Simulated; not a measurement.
GaSb: single-point calculation (part 2 of 2)

GaSb (slab, 18 atoms in the cell); DFT PBEsol, scalar-relativistic, plane waves, PAW, no spin polarisation; cutoff 420 eV, 8×4×1 k-mesh, Gaussian smearing of 0.1 eV. The structure derives from an entry of the Crystallography Open Database. It belongs to a series of runs on one base structure; here: mixing beta: 0.02.

Geometry of the input (Å; fractional positions):
```
4.3213  0.0000  0.0000
0.0000  10.5850  0.0000
0.0000  0.0000  24.9796
Ga 0.5000  0.6667  0.3002
Sb 0.5000  0.4167  0.3002
Ga 0.0000  0.3333  0.3502
Sb 0.0000  0.0833  0.3502
Ga 0.5000  0.0000  0.4001
Sb 0.5000  0.7500  0.4001
Ga 0.0000  0.6667  0.4501
Sb 0.0000  0.4167  0.4501
Ga 0.5000  0.3333  0.5000
Sb 0.5000  0.0833  0.5000
Ga 0.0000  0.0000  0.5499
Sb 0.0000  0.7500  0.5499
Ga 0.5000  0.6667  0.5999
Sb 0.5000  0.4167  0.5999
Ga 0.0000  0.3333  0.6498
Sb 0.0000  0.0833  0.6498
Ga 0.5000  0.0000  0.6998
Sb 0.5000  0.7500  0.6998
```

**Output, continued**
```
  k-point 0: bands = ["-28.1281", "-28.1089", "-28.1021", "-28.0851", "-28.0847", "-28.0416", "-28.0258", "-28.0126", "-27.9987", "-27.9858", "-27.8554", "-27.8462", "-27.8453", "-27.8447", "-27.8398", "-27.8375", "-27.8272", "-27.8229", "-27.8193", "-27.8178", "-27.8018", "-27.8006", "-27.7870", "-27.7859", "-27.7846", "-27.7803", "-27.7709", "-27.7682", "-27.7591", "-27.7515", "-27.5304", "-27.5197", "-27.4430", "-27.4413", "-27.4023", "-27.2736", "-27.2652", "-27.2527", "-27.2513", "-27.2227", "-27.2022", "-27.1975", "-27.1864", "-27.1348", "-27.1313", "-14.3802", "-14.3627", "-14.3510", "-14.3061", "-14.2871", "-14.2862", "-14.2725", "-14.2659", "-14.2206", "-14.2046", "-14.1906", "-14.1835", "-14.1701", "-14.1586", "-14.1376", "-14.1282", "-14.1261", "-14.1258", "-14.1122", "-14.0877", "-14.0848", "-14.0821", "-14.0751", "-14.0711", "-14.0655", "-14.0542", "-14.0338", "-14.0240", "-14.0235", "-14.0229", "-14.0186", "-14.0113", "-13.9840", "-13.9776", "-13.9622", "-13.7940", "-13.7864", "-13.7733", "-13.7581", "-13.7527", "-13.7361", "-13.7233", "-13.7131", "-13.7096", "-13.7014", "-10.4257", "-9.8203", "-9.4438", "-9.3487", "-9.1343", "-8.8299", "-8.6695", "-8.1685", "-7.8777", "-5.5106", "-5.1017", "-4.8018", "-4.6500", "-4.3082", "-4.2177", "-4.0624", "-2.6059", "-1.9996", "-1.9282", "-1.6778", "-1.4764", "-1.2212", "-0.9511", "-0.8981", "-0.8323", "-0.5725", "-0.4844", "-0.3754", "-0.2812", "0.0448", "0.0854", "0.1324", "0.3030", "0.3438", "0.6806", "0.9953", "1.1021", "1.6762", "1.9157", "2.0820", "2.3533", "2.4179", "2.5381", "2.6016", "2.7632", "2.7960", "2.8547", "3.0006", "3.6949", "3.7917", "3.9398", "4.2075", "4.4293", "4.4893", "4.6044", "4.8388", "5.0930", "5.1387", "5.1605", "5.2254", "5.4117", "5.4480"]
  k-point 1: bands = ["-28.1281", "-28.1089", "-28.1021", "-28.0851", "-28.0847", "-28.0416", "-28.0258", "-28.0126", "-27.9987", "-27.9858", "-27.8554", "-27.8462", "-27.8453", "-27.8447", "-27.8398", "-27.8375", "-27.8272", "-27.8229", "-27.8193", "-27.8178", "-27.8018", "-27.8006", "-27.7870", "-27.7859", "-27.7846", "-27.7803", "-27.7709", "-27.7682", "-27.7591", "-27.7515", "-27.5304", "-27.5197", "-27.4430", "-27.4413", "-27.4023", "-27.2736", "-27.2652", "-27.2527", "-27.2513", "-27.2227", "-27.2022", "-27.1975", "-27.1864", "-27.1348", "-27.1313", "-14.3802", "-14.3627", "-14.3510", "-14.3061", "-14.2871", "-14.2862", "-14.2726", "-14.2659", "-14.2206", "-14.2046", "-14.1906", "-14.1835", "-14.1701", "-14.1586", "-14.1376", "-14.1283", "-14.1261", "-14.1257", "-14.1122", "-14.0876", "-14.0848", "-14.0820", "-14.0752", "-14.0711", "-14.0655", "-14.0542", "-14.0338", "-14.0240", "-14.0235", "-14.0229", "-14.0186", "-14.0113", "-13.9840", "-13.9776", "-13.9622", "-13.7941", "-13.7863", "-13.7734", "-13.7581", "-13.7527", "-13.7361", "-13.7233", "-13.7131", "-13.7096", "-13.7014", "-10.3576", "-9.8685", "-9.6780", "-9.3068", "-8.9924", "-8.8825", "-8.5619", "-8.1310", "-7.8324", "-5.5400", "-5.2392", "-5.0197", "-4.9517", "-4.5725", "-3.7850", "-3.2482", "-2.7259", "-2.3166", "-1.9601", "-1.4117", "-1.3917", "-1.2039", "-1.0428", "-0.9489", "-0.8771", "-0.7684", "-0.4205", "-0.3680", "-0.1964", "-0.0445", "0.1169", "0.2448", "0.3012", "0.4124", "0.6748", "0.8697", "1.1829", "1.5948", "1.8588", "1.9280", "2.0686", "2.3797", "2.4731", "2.5659", "2.7463", "2.8533", "3.0072", "3.1827", "3.7083", "3.7821", "4.0300", "4.2309", "4.4980", "4.5026", "4.6173", "4.8416", "4.8781", "4.9575", "5.0307", "5.2188", "5.2955", "5.3682"]
  k-point 2: bands = ["-28.1281", "-28.1089", "-28.1021", "-28.0851", "-28.0847", "-28.0416", "-28.0258", "-28.0126", "-27.9987", "-27.9858", "-27.8554", "-27.8462", "-27.8453", "-27.8447", "-27.8398", "-27.8375", "-27.8272", "-27.8229", "-27.8193", "-27.8178", "-27.8018", "-27.8006", "-27.7870", "-27.7859", "-27.7846", "-27.7803", "-27.7709", "-27.7682", "-27.7591", "-27.7515", "-27.5304", "-27.5197", "-27.4430", "-27.4413", "-27.4023", "-27.2736", "-27.2652", "-27.2527", "-27.2513", "-27.2227", "-27.2022", "-27.1975", "-27.1864", "-27.1348", "-27.1313", "-14.3802", "-14.3627", "-14.3510", "-14.3061", "-14.2871", "-14.2862", "-14.2726", "-14.2659", "-14.2206", "-14.2046", "-14.1907", "-14.1835", "-14.1701", "-14.1586", "-14.1376", "-14.1284", "-14.1261", "-14.1257", "-14.1122", "-14.0875", "-14.0848", "-14.0820", "-14.0754", "-14.0712", "-14.0654", "-14.0542", "-14.0338", "-14.0240", "-14.0235", "-14.0229", "-14.0186", "-14.0113", "-13.9840", "-13.9776", "-13.9622", "-13.7941", "-13.7863", "-13.7734", "-13.7581", "-13.7527", "-13.7361", "-13.7233", "-13.7131", "-13.7096", "-13.7014", "-10.1937", "-10.1133", "-9.5830", "-9.4981", "-8.9116", "-8.8013", "-8.5431", "-8.0540", "-7.7974", "-5.5599", "-5.4866", "-5.2783", "-4.8172", "-4.6914", "-3.2697", "-3.2243", "-2.3389", "-2.2501", "-2.0829", "-1.9699", "-1.2959", "-1.2669", "-1.1636", "-0.9969", "-0.7123", "-0.5511", "-0.4798", "-0.3532", "-0.1153", "-0.0209", "0.0326", "0.2573", "0.3214", "0.4585", "0.6702", "0.6878", "1.2802", "1.4375", "1.7053", "1.9398", "2.1347", "2.2542", "2.3071", "2.5150", "2.6779", "3.0171", "3.0566", "3.5212", "3.5642", "3.7288", "4.1305", "4.3437", "4.4875", "4.5608", "4.6224", "4.6666", "4.7147", "4.8390", "4.9127", "5.1531", "5.2123", "5.2293"]
  k-point 14: bands = ["-28.1270", "-28.1081", "-28.1035", "-28.0858", "-28.0818", "-28.0401", "-28.0273", "-28.0123", "-27.9952", "-27.9869", "-27.8553", "-27.8476", "-27.8438", "-27.8420", "-27.8411", "-27.8360", "-27.8234", "-27.8227", "-27.8201", "-27.8190", "-27.8034", "-27.7994", "-27.7875", "-27.7857", "-27.7834", "-27.7767", "-27.7681", "-27.7677", "-27.7601", "-27.7526", "-27.5276", "-27.5205", "-27.4429", "-27.4421", "-27.4016", "-27.2709", "-27.2666", "-27.2542", "-27.2484", "-27.2224", "-27.2034", "-27.1953", "-27.1861", "-27.1359", "-27.1290", "-14.3720", "-14.3712", "-14.3561", "-14.3089", "-14.2927", "-14.2865", "-14.2726", "-14.2597", "-14.2105", "-14.1981", "-14.1919", "-14.1915", "-14.1805", "-14.1477", "-14.1416", "-14.1346", "-14.1280", "-14.1235", "-14.1131", "-14.0924", "-14.0868", "-14.0834", "-14.0739", "-14.0714", "-14.0581", "-14.0544", "-14.0315", "-14.0288", "-14.0277", "-14.0208", "-14.0163", "-13.9985", "-13.9837", "-13.9772", "-13.9671", "-13.7857", "-13.7808", "-13.7741", "-13.7660", "-13.7560", "-13.7439", "-13.7170", "-13.7160", "-13.7052", "-13.7012", "-9.0265", "-8.9928", "-8.7722", "-8.7542", "-8.4021", "-8.3843", "-7.9250", "-7.6856", "-7.6694", "-5.7341", "-5.6684", "-5.3912", "-5.2986", "-5.2365", "-5.1381", "-4.8695", "-4.8400", "-4.1392", "-2.3353", "-2.2886", "-2.0891", "-2.0568", "-1.9267", "-1.8084", "-1.7622", "-1.4382", "-1.3874", "-1.3155", "-1.2012", "-0.9956", "-0.5366", "-0.5016", "-0.1509", "-0.1243", "0.2858", "0.4159", "0.7926", "0.8129", "0.9933", "1.2695", "2.6204", "2.7934", "3.0946", "3.1851", "3.2883", "3.3213", "3.3305", "3.4242", "3.7465", "3.8756", "4.3706", "4.3961", "4.5958", "4.6466", "5.1017", "5.2043", "5.2368", "5.4370", "5.4820", "5.7997", "5.8314", "5.8976"]
```

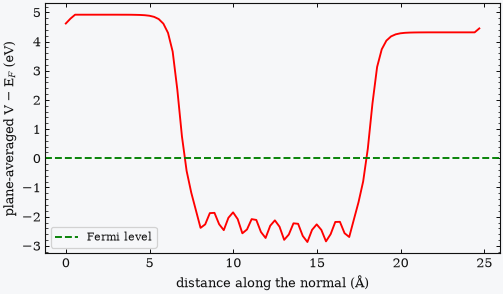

Plane average of the electrostatic potential energy of an electron across the cell, from the Fermi level. The vacuum level lies 4.32 eV above the Fermi level on the upper side and 4.92 eV on the lower.

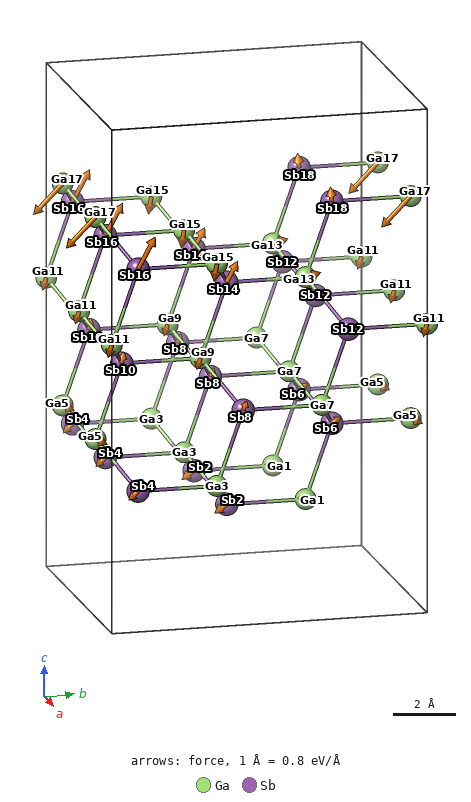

Forces on the atoms as orange arrows (ball-and-stick view of the 2 × 1 repeat of the cell, with the vacuum cut short, seen slightly off an axis; atoms are numbered from 1 in the order of the input); the smallest are left out. The largest act on Ga17 (1.13 eV/Å); Sb16 (0.98 eV/Å); Sb14 (0.64 eV/Å); Ga15 (0.50 eV/Å), among others. The geometry is not a stationary point of this energy.

**Summary**

- outcome: converged
- electrons treated: 252
- free energy: −91357.7360 eV
- work function, top face: 4.32 eV
- work function, bottom face: 4.92 eV
- Fermi energy: 0.817 eV
- gap on the k-point mesh: none (metallic)
- work function (upper face): 4.32 eV
- largest force (length of the vector): 1.131 eV/Å
- wall time: 59 s (CPU time 2 min)
- peak memory: 3 GiB

Hardware used: 2 threads of AMD EPYC 9R45 (Zen 5). The host was shared, and the program was a development build.
